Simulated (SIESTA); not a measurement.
System: HfO₂, space group P4_2/nmc (No. 137).

Input file:
```
from ase import Atoms
from ase.calculators.siesta import Siesta
from ase.units import Ry, GPa
from ase.eos import EquationOfState

atoms = Atoms(
    ['Hf', 'Hf', 'O', 'O', 'O', 'O'],
    cell=[
        [3.55801933, 0.0, 0.0],
        [0.0, 3.55801933, 0.0],
        [0.0, 0.0, 5.17186121],
    ],
    scaled_positions=[
        [0.0, 0.0, 0.0],
        [0.5, 0.5, 0.5],
        [0.0, 0.5, 0.19720788],
        [0.5, 0.0, 0.30279212],
        [0.5, 0.0, 0.80279212],
        [0.0, 0.5, 0.69720788],
    ],
    pbc=True,
)

fdf = {
    'SCFMustConverge': False,
    'OccupationFunction': 'FD',
    'ElectronicTemperature': '0.05 eV',
    'MaxSCFIterations': '120',
    'SCF.Mixer.Method': 'Pulay',
    'SCF.Mixer.Weight': '0.25',
    'SCF.Mixer.History': '8',
    'SCF.DM.Tolerance': '5.0e-05',
    'SCF.H.Tolerance': '1.0e-03 eV',
    'WriteForces': 'true',
    'Charge.Mulliken': 'end',
    'PAO.Basis': ['Hf.1 4', 'n=5 0 2', '  3.241 0.000', 'n=6 0 2', '  8.163 0.000', 'n=5 1 2', '  3.929 0.000', 'n=5 2 2', '  7.906 0.000'],
}
calc = Siesta(
    label="HfO2",
    command="siesta < PREFIX.fdf > PREFIX.out",
    pseudo_path="pseudos",
    pseudo_qualifier="",
    xc=('GGA', 'PBE'),
    basis_set="DZ",
    mesh_cutoff=800 * Ry,
    energy_shift=0.003 * Ry,
    kpts=[6, 6, 4],
    spin="non-polarized",
    fdf_arguments=fdf,
)
atoms.calc = calc

cell0 = atoms.cell.copy()
volumes, energies = [], []
for x in [0.94, 0.96, 0.98, 1.0, 1.02, 1.04, 1.06]:
    atoms.set_cell(cell0 * x ** (1 / 3), scale_atoms=True)
    volumes.append(atoms.get_volume() / len(atoms))
    energies.append(atoms.get_potential_energy(force_consistent=True) / len(atoms))
    print(f"V = {volumes[-1]:.5f} A^3/atom   F = {energies[-1]:.6f} eV/atom", flush=True)
v0, e0, b0 = EquationOfState(volumes, energies, eos="birchmurnaghan").fit()
print(f"v0 = {v0:.4f} A^3/atom, e0 = {e0:.5f} eV/atom, B0 = {b0 / GPa:.1f} GPa")
```

Command:
```bash
python run.py
```

How it was computed, with SIESTA 5.4.2: DFT in numerical atomic orbitals with pseudopotentials, no spin polarisation; energies at scaled volumes of the given cell, shape and fractions fixed, counted from the fit's minimum, third-order Birch-Murnaghan fit. Level: PBE.

```tsv
setting	value
k mesh	6×6×4
occupations	Fermi–Dirac
smearing width	0.05 eV
potentials	PseudoDojo 0.4 standard, converted to PSML, two zetas on semicore shells
program settings	basis DZ, mesh cutoff 800 Ry
```

Predict the energy against volume. The volume takes the values 10.26, 10.48, 10.69, 10.91, 11.13, 11.35, 11.57 Å³/atom.

A third-order Birch–Murnaghan fit gives V0 = 11.45 Å³/atom, B0 = 239 GPa and B′ = 4.1. The energy is 112 meV/atom at volume 10.26 Å³/atom and 1 meV/atom at 11.57 Å³/atom; the lowest computed point is at volume 11.35 Å³/atom (1 meV/atom).

```json
{"volume (Å³/atom)": "10.26", "energy (meV/atom)": "112"}
{"volume (Å³/atom)": "10.48", "energy (meV/atom)": "72"}
{"volume (Å³/atom)": "10.69", "energy (meV/atom)": "42"}
{"volume (Å³/atom)": "10.91", "energy (meV/atom)": "21"}
{"volume (Å³/atom)": "11.13", "energy (meV/atom)": "7"}
{"volume (Å³/atom)": "11.35", "energy (meV/atom)": "1"}
{"volume (Å³/atom)": "11.57", "energy (meV/atom)": "1"}
```

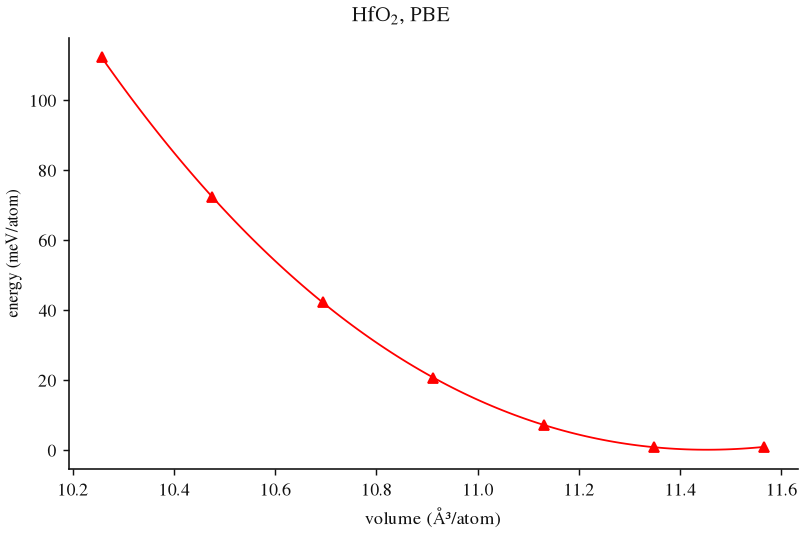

Note: basis without polarisation orbitals; short basis over semicore shells; the atomic fractions, and in a volume scan the shape, are frozen while scaling, which makes layered, chain and framework solids too stiff.

Cost: the PBE equation of state behind this (6 atoms in its input) took 4.3 min on one thread of Intel Xeon 6975P-C (Granite Rapids). The host was shared with other jobs, which can slow a run.
